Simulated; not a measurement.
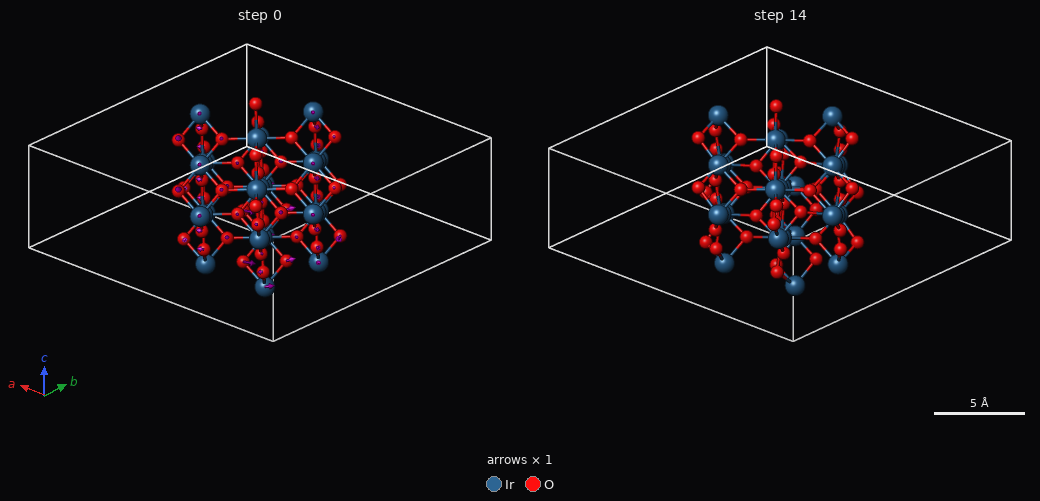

The structure of a wire of composition IrO2 before (left) and after (right) a relaxation, at one scale. The purple arrows give the displacements (the part carried along by the change of the cell is left out), at their true length.

Style: ball-and-stick. Shown: the 2 repeat of the cell, with the vacuum cut short (origin shifted), from a free direction.

Case: wire along [0 0 1], 30 atoms a period.

Method: DFT PBEsol, scalar-relativistic, plane waves, PAW.

The input:
```yaml
crystal:
  lattice:
    - [19.7, 0.0, 0.0]
    - [0.0, 20.0, 0.0]
    - [0.0, 0.0, 3.1535609229]
  atoms:
    - { symbol: Ir, position: [0.2730174279, 0.2764221665, 0.0] }
    - { symbol: Ir, position: [0.2730174279, 0.5, 0.0] }
    - { symbol: Ir, position: [0.5, 0.2764221665, 0.0] }
    - { symbol: Ir, position: [0.5, 0.5, 0.0] }
    - { symbol: Ir, position: [0.5, 0.7235778335, 0.0] }
    - { symbol: Ir, position: [0.7269825721, 0.5, 0.0] }
    - { symbol: Ir, position: [0.386508714, 0.3882110832, 0.5] }
    - { symbol: Ir, position: [0.386508714, 0.6117889168, 0.5] }
    - { symbol: Ir, position: [0.613491286, 0.3882110832, 0.5] }
    - { symbol: Ir, position: [0.613491286, 0.6117889168, 0.5] }
    - { symbol: O, position: [0.3431057121, 0.3454591264, 0.0] }
    - { symbol: O, position: [0.3431057121, 0.5690369599, 0.0] }
    - { symbol: O, position: [0.5700882842, 0.3454591264, 0.0] }
    - { symbol: O, position: [0.5700882842, 0.5690369599, 0.0] }
    - { symbol: O, position: [0.3164204298, 0.2336702097, 0.5] }
    - { symbol: O, position: [0.3164204298, 0.4572480432, 0.5] }
    - { symbol: O, position: [0.5434030019, 0.2336702097, 0.5] }
    - { symbol: O, position: [0.5434030019, 0.4572480432, 0.5] }
    - { symbol: O, position: [0.5434030019, 0.6808258767, 0.5] }
    - { symbol: O, position: [0.7703855739, 0.4572480432, 0.5] }
    - { symbol: O, position: [0.4299117158, 0.4309630401, 0.0] }
    - { symbol: O, position: [0.4299117158, 0.6545408736, 0.0] }
    - { symbol: O, position: [0.6568942879, 0.4309630401, 0.0] }
    - { symbol: O, position: [0.6568942879, 0.6545408736, 0.0] }
    - { symbol: O, position: [0.2296144261, 0.3191741233, 0.5] }
    - { symbol: O, position: [0.2296144261, 0.5427519568, 0.5] }
    - { symbol: O, position: [0.4565969981, 0.3191741233, 0.5] }
    - { symbol: O, position: [0.4565969981, 0.5427519568, 0.5] }
    - { symbol: O, position: [0.4565969981, 0.7663297903, 0.5] }
    - { symbol: O, position: [0.6835795702, 0.5427519568, 0.5] }
basis:
  ecutwfc: 420
kpoints:
  mp_grid: { grid: [1, 1, 17] }
hamiltonian:
  xc: pbesol
scf:
  occupations: { method: gaussian, width: 0.05 }
output:
  forces: true
  stress: true
  eigenvalues: true
  populations: true
  write_density: true
  write_potential: true
  elf: true
  volumetric_format: npy
relax:
  adjacent_minimum: "off"
  f_tol: 0.02
  max_steps: 45
  cell: { fix: [a, b, alpha, beta, gamma], stress_tol: 0.03 }
```

Command:
```bash
dft run input.yaml --threads 4 --pin off --max-ram 11264MiB --backend cpu --events-out ev --progress --plain --runs-dir out
```

Summarise the run.

Answer. The run was cut off at its time limit before the relaxation converged, so the last structure is only a point on the way. After 13 accepted moves (14 points after the start) the energy has fallen by 1.968 eV per cell of the calculation. Largest force component: 2.1 eV/Å at the start, 0.26 eV/Å at the end. The line search rejected the trial step at point 8 of the run, counted from 0. O15 moves most relative to the centre of the atoms: 0.80 Å. By element the largest moves are O 0.80 Å, Ir 0.60 Å. Along the periodic axis the drawn cell goes c 6.307 → 6.128 Å (−2.8 %). Among the contacts that change: Ir1–O11 1.953 → 2.045 Å, Ir2–O26 1.987 → 1.915 Å, Ir3–O17 1.987 → 1.920 Å, Ir1–O15 1.987 → 1.932 Å. Among the angles between lasting bonds that change: O12–Ir8–O22 180.0° → 163.0°, O12–Ir8–O28 90.0° → 106.5°, O18–Ir9–O23 90.0° → 103.1°. The run took 27 min on 4 threads of Arm Neoverse V2, with other jobs on the host, peak memory 4.6 GiB.
